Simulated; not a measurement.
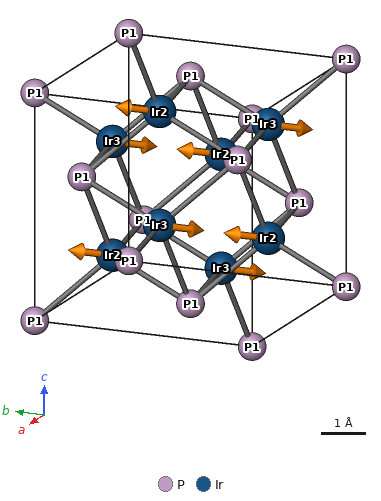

Phonons of solid PIr₂ at 0.98 times its rest volume, space group Fm-3m (No. 225), at the zone centre. The optical levels lie at 195 (×3), 351 (×3) cm⁻¹. One mode is drawn. Displacements are drawn as orange arrows; their common scale and sign are arbitrary. Style: ball-and-stick. Shown: the conventional cell (4 times the calculation's cell), from a free direction. Lengths and directions refer to the drawn axes.

The calculation used an electronic-structure code, DFT LDA, scalar-relativistic, plane waves, PAW. Settings: plane-wave cutoff 420 eV; k-point mesh 14 × 14 × 14; occupations fermi dirac; smearing width 0.15 eV; no spin polarisation.

The frequencies depend somewhat on the k-mesh and the smearing.

**Which of these frequencies is the drawn mode's?**

The level at 195 cm⁻¹. This is the T₂g mode (triply degenerate; one member of the set is drawn), the lowest optical level, Raman-active by symmetry. The P atoms stay at rest; all motion is along b; atoms of one kind move against one another, with no net shift of their sublattice.

Timing: the LDA phonon run behind this took 2 min (wall time) on one thread of Arm Neoverse N1, with a peak memory of 0.93 GiB. Command: `dft run input.yaml --threads 1 --pin off --max-ram 3072MiB --backend cpu --events-out ev --progress --plain --runs-dir out`. The host was shared, so the time is rough. The program was a development build.
